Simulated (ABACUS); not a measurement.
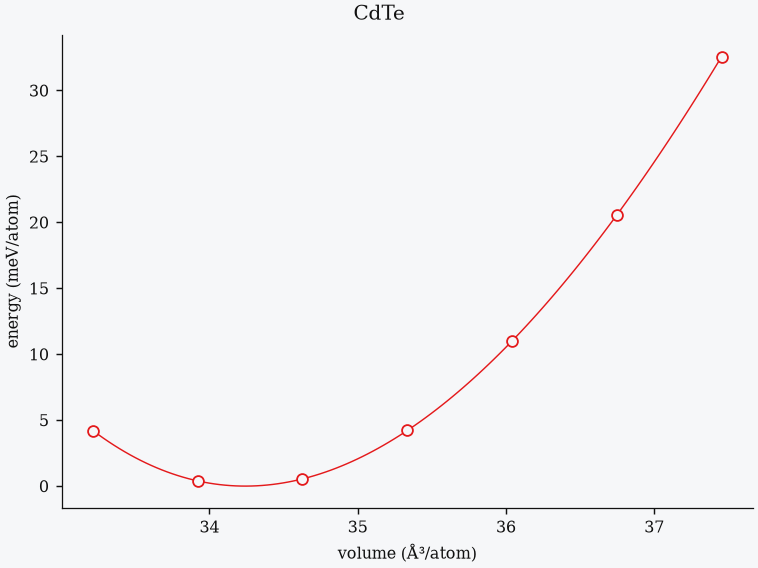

The picture above shows the energy against volume for CdTe, space group P6_3mc (No. 186).

Starting cell:
```
Te Cd
1.0
     4.63327    0.00000    0.00000
    -2.31663    4.01253    0.00000
     0.00000    0.00000    7.60243
Te Cd
2 2
Direct
  0.66667 0.33333 0.87464
  0.33333 0.66667 0.37464
  0.66667 0.33333 0.50036
  0.33333 0.66667 0.00036
```

Computed with ABACUS 3.10.1: DFT in plane waves or numerical atomic orbitals with pseudopotentials, no spin polarisation; energies at scaled volumes of the given cell, shape and fractions fixed, counted from the fit's minimum, third-order Birch-Murnaghan fit. Level: PBEsol.

- k mesh: 7×7×4
- occupations: Fermi–Dirac
- smearing width: 0.05 eV
- potentials: PseudoDojo NC SR 0.4.1 PBEsol standard
- wave cutoff: 1401 eV
- density cutoff: 5606 eV
- program settings: basis pw

From this curve and the settings, what does the calculation give for the pressure at the same points?

The pressure falls from 1.32 GPa at volume 33.21 Å³/atom to −3.00 GPa at 37.45 Å³/atom, and changes sign near 34.23 Å³/atom.

| volume (Å³/atom) | pressure (GPa) |
| --- | --- |
| 33.21 | 1.32 |
| 33.92 | 0.37 |
| 34.63 | −0.48 |
| 35.33 | −1.22 |
| 36.04 | −1.89 |
| 36.75 | −2.48 |
| 37.45 | −3.00 |

Caveats: the atomic fractions, and in a volume scan the shape, are frozen while scaling, which makes layered, chain and framework solids too stiff.

Run times: 8 timed runs behind this (PBEsol equation of state; inputs of 4 atoms) needed 86 s to 10 min of wall time each (median 90 s), on 4 MPI ranks of AMD EPYC 9R45 (Zen 5). Launch command: `OMP_NUM_THREADS=1 mpirun -np 4 abacus > log`. The hosts were shared with other jobs, which can slow a run.
